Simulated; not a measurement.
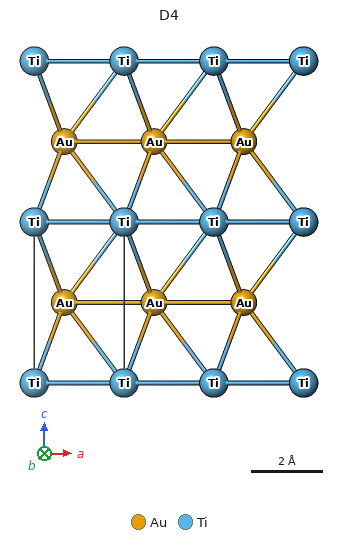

Crystalline TiAu (set up in P-6m2), relaxed (cell and atoms) with several dispersion corrections. The picture shows the result with D4. Style: ball-and-stick. Shown: the cell of the calculation, repeated 3 × 1 × 2 with one cell outlined, along the b axis.

Computed with an electronic-structure code: PBE, built-in PAW. Settings: plane-wave cutoff 420 eV; k-point mesh 10 × 10 × 6; occupations fermi-dirac; smearing width 0.05 eV; no spin polarisation; cell and atoms relaxed; force threshold 0.01 eV/Å.

```
dispersion correction  volume (Å³/atom)  a (Å)  c (Å)
                 none                 ?      ?      ?
                   D4            16.895  2.929  4.548
               D3(BJ)            16.552  2.892  4.569
           D3(BJ)-ATM            16.760  2.912  4.566
```

Question: One row is withheld. What does the calculation give there?

Answer: With none the volume is the largest of the series, above D4 (16.895). The calculation gives 17.427 Å³/atom (a = 2.977 Å, c = 4.543 Å). In order of volume: D3(BJ) < D3(BJ)-ATM < D4 < none; the spread is 5.3 %.

Whether another phase lies lower wasn't checked.

Cost: 4 timed runs behind this (inputs of 2 atoms) took 4.9 to 8.1 s of wall time each, on 2 threads of Intel Xeon 6975P-C (Granite Rapids). Among them: PBE cell relaxation, 4.9 s; PBE+D4 cell relaxation, 7.6 s; PBE+D3(BJ) cell relaxation, 8 s. This isn't a like-for-like benchmark. The hosts were shared, so the times are rough. The program was a development build.
